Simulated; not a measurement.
Input file:

```
crystal:
  lattice:
    - [-1.538900875, 1.538900875, 7.14310203]
    - [1.538900875, -1.538900875, 7.14310203]
    - [1.538900875, 1.538900875, -7.14310203]
  atoms:
    - { symbol: Al, position: [0.0, 0.0, 0.0] }
    - { symbol: Al, position: [0.80618462, 0.80618462, 0.0] }
    - { symbol: Al, position: [0.19381538, 0.19381538, 0.0] }
    - { symbol: Ru, position: [0.60586857, 0.60586857, 0.0] }
    - { symbol: Ru, position: [0.39413143, 0.39413143, 0.0] }
basis:
  ecutwfc: 500
kpoints:
  mp_grid: { grid: [16, 16, 16] }
hamiltonian:
  xc: r2scan
scf:
  occupations: { method: gaussian, width: 0.1 }
output:
  forces: true
  stress: true
  eigenvalues: true
  write_density: true
  write_potential: true
  elf: true
  volumetric_format: npy
relax:
  adjacent_minimum: "off"
  f_tol: 0.005
  max_steps: 80
  cell: { stress_tol: 0.05 }
```

Command:

```sh
dft run input.yaml --threads 1 --pin off --max-ram 2560MiB --backend cpu --events-out ev --progress --plain --runs-dir out
```

Below, planes, directions and counts refer to the conventional cell (a = 3.08 Å, b = 3.08 Å, c = 14.27 Å, α = 90.00°, β = 90.00°, γ = 90.00°).

The fields are those of the run's last geometry, not of the input's.

Space group I4/mmm; a cell that goes back to a database of computed crystals (as listed there, or changed since), not necessarily the ambient phase; computed without spin polarisation.

All numbers below come from DFT r2SCAN, scalar-relativistic, plane waves, PAW.

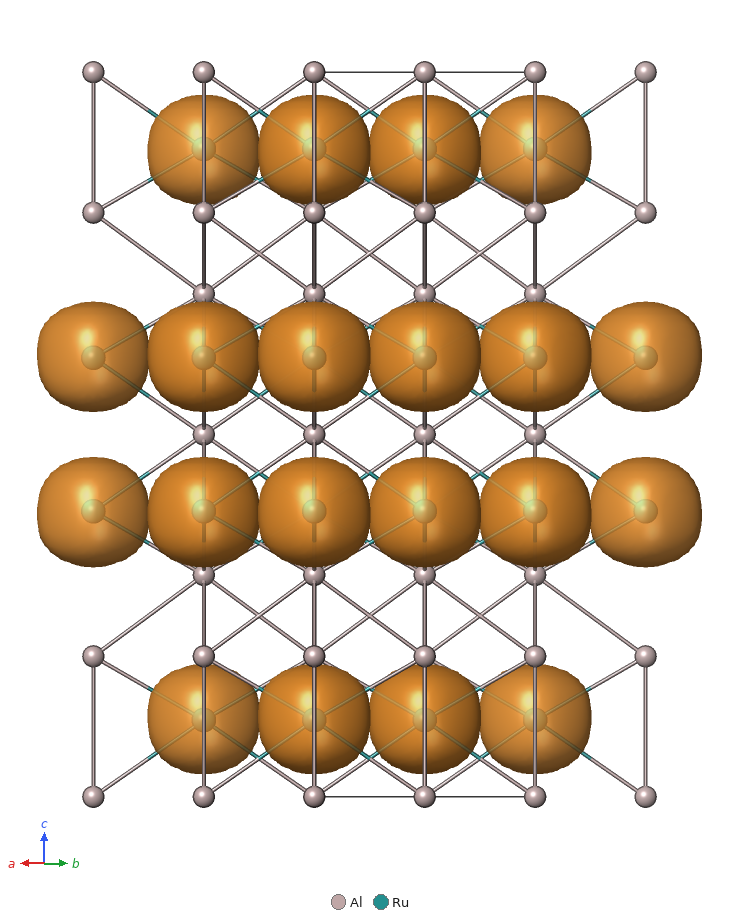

Al3Ru2. Isosurface of the valence pseudo-density at 0.5 e/Å³ (orange), seen along [110]. Sticks mark near contacts.

Core electrons are frozen (PAW), and the valence fields are smoothed inside the atomic spheres.

Q: How is the density connected at this value?

A: At this value the density breaks into separate islands; it holds about 65 % of the electrons treated as valence (semicore included). It bridges none of the near contacts. It is pinched off along the sampled Al–Ru (2.51 Å), Al–Al (2.70 Å), Al–Ru (2.65 Å) and Al–Al (2.77 Å) contacts. On the grid the lowest density along these lines, outside the cores, is 0.3 e/Å³ (Al–Ru, 2.51 Å), 0.21 e/Å³ (Al–Al, 2.70 Å), 0.24 e/Å³ (Al–Ru, 2.65 Å) and 0.22 e/Å³ (Al–Al, 2.77 Å).

Q: Metal or insulator at this level of theory?

A: It is metallic or semimetallic at this level of theory: no gap opens.

Timing: a run of the r2SCAN cell relaxation behind this (5 atoms in its input) took 4.8 min (wall time) on one thread of Intel Xeon Platinum 8259CL (Skylake/Cascade Lake), with a peak memory of 1.1 GiB. The host was shared with other jobs. The program was a development build.
